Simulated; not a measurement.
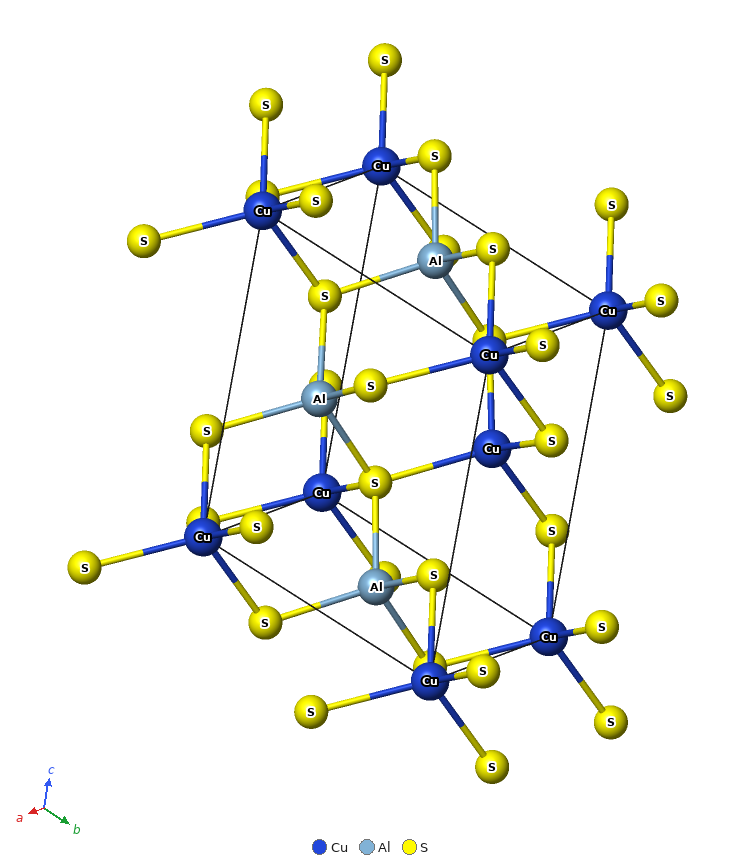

Ball-and-stick drawing of the structure, looking slightly off an axis. Thin lines show the cell (the run's own, in a reduced setting), with boundary atoms drawn in all their periodic places. Some atoms of the next cells are drawn as well.

```yaml
crystal:
  lattice:
    - [5.41098, 0.00000, 0.00000]
    - [0.00000, 5.41098, 0.00000]
    - [-2.70549, -2.70549, 5.29776]
  atoms:
    - { symbol: Cu, position: [0.00000, 0.00000, 0.00000] }
    - { symbol: Cu, position: [0.25000, 0.75000, 0.50000] }
    - { symbol: Al, position: [0.50000, 0.50000, 0.00000] }
    - { symbol: Al, position: [0.75000, 0.25000, 0.50000] }
    - { symbol: S, position: [0.39300, 0.37500, 0.25000] }
    - { symbol: S, position: [0.12500, 0.60700, 0.75000] }
    - { symbol: S, position: [0.85700, 0.87500, 0.25000] }
    - { symbol: S, position: [0.62500, 0.14300, 0.75000] }
```

All computed values are from DFT, PAW plane waves, r2SCAN+U. Settings: a kinetic-energy cutoff of 500 eV, k-points about 0.23 Å⁻¹ apart, cold smearing of 0.16 eV, U_eff = 2.88 eV on Cu d, no spin polarisation.

List the Bader charges.

Answer. Al +2.34 e; Cu +0.51 e; S -1.42 e.

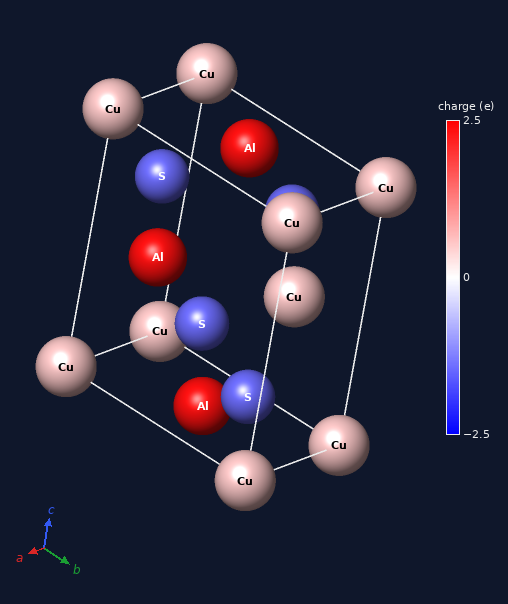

The atoms coloured by those charges.

Provenance: a structure as deposited in the Crystallography Open Database, scaled to 104.4 % of the listed volume; not relaxed. A calculation with the program used it as input.

The run behind this (8 atoms in its input) took 3.3 min on one thread (processor not recorded). The program was a development build.
